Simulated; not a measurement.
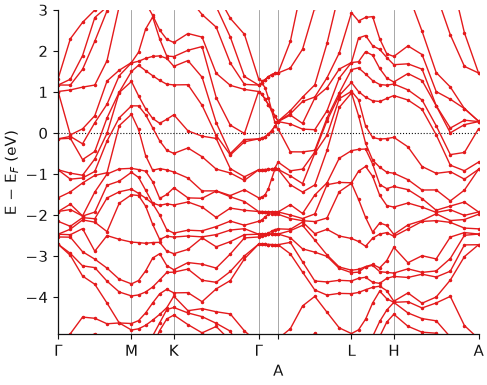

Band structure. Energies are counted from the Fermi level. The path runs straight from each named point to the next. The path has few k points, so lines between them are rough.

Q: Which of these calculations gave it?
A. NbRu$_{3}$, space group P-6m2 (No. 187), 4 atoms in the cell (a = 2.775 Å, c = 9.013 Å (hexagonal axes)); r2SCAN
B. WP$_{2}$, space group C2/m, 6 atoms in the primitive cell (a = 4.58 Å, b = 4.58 Å, c = 7.48 Å, α = 117.58°, β = 117.58°, γ = 40.88°); PBEsol
C. CdI2-type CdI$_{2}$, space group P-3m1, 3 atoms in the cell (a = 4.244 Å, c = 6.859 Å (hexagonal axes)); PBE

A: A. A metal: bands cross the Fermi level along this path. At H the nearest levels lie 0.11 eV below and 0.91 eV above the Fermi level. A hexagonal (primitive) lattice: the path Γ–M–K–Γ–A–L–H–A runs through the special points of its Brillouin zone.

r2SCAN, all-electron LAPW, no spin polarisation, no spin-orbit coupling, 11×11×3 k mesh, Fermi-Dirac smearing of 0.05 eV.

The cell is at −8 GPa in this functional. The cell comes from a database of computed structures, and whether it is the stable form of this composition wasn't checked. Bands are joined in order of energy, so crossings between the computed points show as kinks or gaps.

Wall time of the runs: PBE+D4 band structure (3 atoms), 3.8 s on 2 threads of Intel Xeon 6975P-C (Granite Rapids); PBEsol band structure (6 atoms), 17 s on 2 threads of AMD EPYC 7R43 (Zen 3); r2SCAN band structure (4 atoms), 60 s on 2 threads of Arm Neoverse V2. This isn't a like-for-like benchmark. The hosts were shared, and the program was a development build.
